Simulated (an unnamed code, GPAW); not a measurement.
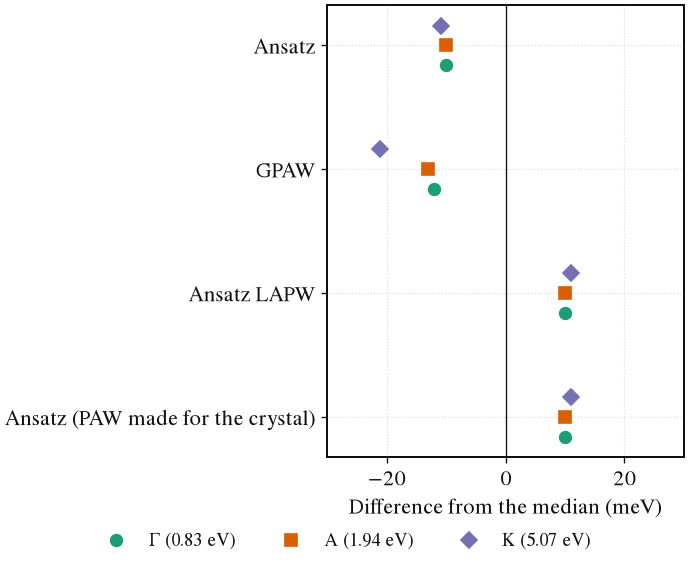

Lowest conduction level at each named k point, counted from the valence-band top at Γ, for ZnO, space group P6_3/mmc, 4 atoms in the cell; a = 3.288 Å, c = 7.130 Å (hexagonal axes). Four runs by two programs used PBE (no spin polarisation, no spin-orbit coupling) on the same cell and 9×9×4 k mesh. The plot shows each result less the median of the plane-wave and all-electron runs, which the legend gives.

Q: How well do the programs agree?

A: The plane-wave and all-electron programs (unnamed code, the unnamed code (PAW made for the crystal), GPAW and unnamed-code LAPW) agree within 33 meV at these points.

| program | kind | valence electrons | Γ (eV) | A (eV) | K (eV) |
| --- | --- | --- | --- | --- | --- |
| unnamed code (PAW made for the crystal) | all-electron | – | 0.844 | 1.954 | 5.086 |
| unnamed-code LAPW | all-electron | – | 0.844 | 1.954 | 5.086 |
| GPAW | plane waves | 36 | 0.822 | 1.931 | 5.054 |
| unnamed code | plane waves | 36 | 0.824 | 1.934 | 5.064 |

Settings. PAW data sets made for the crystal, fixed occupations (unnamed code). all-electron LAPW, Fermi-Dirac smearing of 0.05 eV (unnamed code). GPAW PAW data sets (gpaw-data 1.2.1), 800 eV cutoff, Fermi-Dirac smearing of 0.05 eV (GPAW 26.7.0). Unnamed-code PAW, 420 eV cutoff, Fermi-Dirac smearing of 0.05 eV (unnamed code).

LDA, GGA and most meta-GGA functionals understate gaps. The usual form of ZnO is wurtzite.

Time and hardware: timed runs behind this (inputs of 4 atoms), on Arm Neoverse V1 or Arm Neoverse V2. Among them: PBE single point in the unnamed code (2 runs), 1.5 to 29 s each on 2 threads. Each time covers all that its run computed. The hosts were shared, and the unnamed code was a development build.
